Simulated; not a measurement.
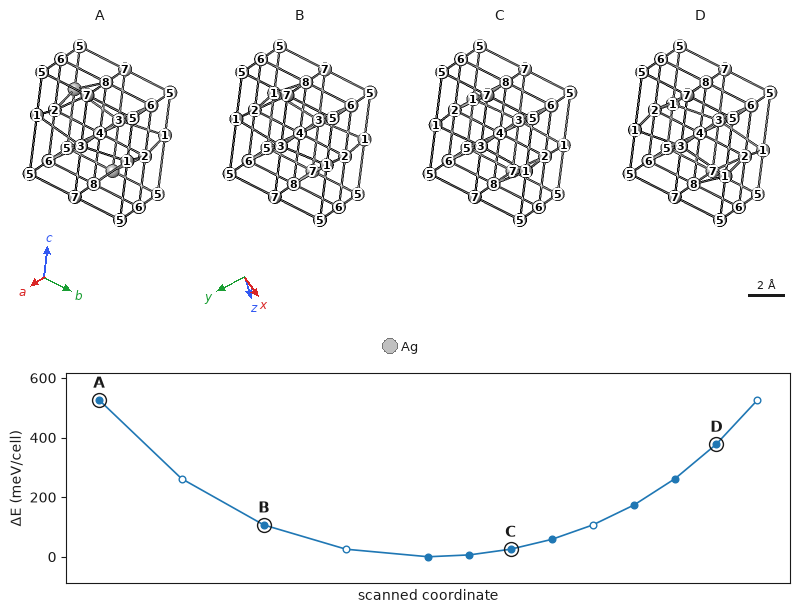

A scan of a crystal of Ag (Im-3m) along one coordinate. Hollow markers are points alike by symmetry, not computed again. The picture is a ball-and-stick view of the cell of the calculation, seen slightly off an axis.

The calculation used DFT r2SCAN, scalar-relativistic, plane waves, PAW. (plane-wave cutoff 500 eV; k-point mesh 10 × 10 × 10; occupations gaussian; smearing width 0.15 eV; no spin polarisation). Energies (free energies at the smearing named) are counted from the cell as listed in its source, which wasn't relaxed.

**What is being scanned?**

Ag1 (one in each cell of 8 atoms) is moved along Cartesian [1 1 1], all else fixed. In the frames the displacement is −0.45 Å (A), −0.225 Å (B), 0.1125 Å (C), 0.3938 Å (D). The lowest computed point lies at the displacement 0.00 Å (0 meV/cell). At the ends of the scan the energy is 526 meV/cell (−0.45 Å) and 526 meV/cell (0.45 Å). A fit over the points gives a curvature at zero of about 4 eV/Å². The well is symmetric. At the highest point the shortest interatomic distance is 2.42 Å, against 2.87 Å in the reference. The distortion takes the space group from Im-3m to R3m.

Time and hardware: 9 of the runs behind this (r2SCAN single point; inputs of 8 atoms) took 33 s to 2.7 min of wall time each (median 1.7 min), on 2 threads of Intel Xeon Platinum 8259CL (Skylake/Cascade Lake). The hosts were shared with other jobs. The program was a development build.
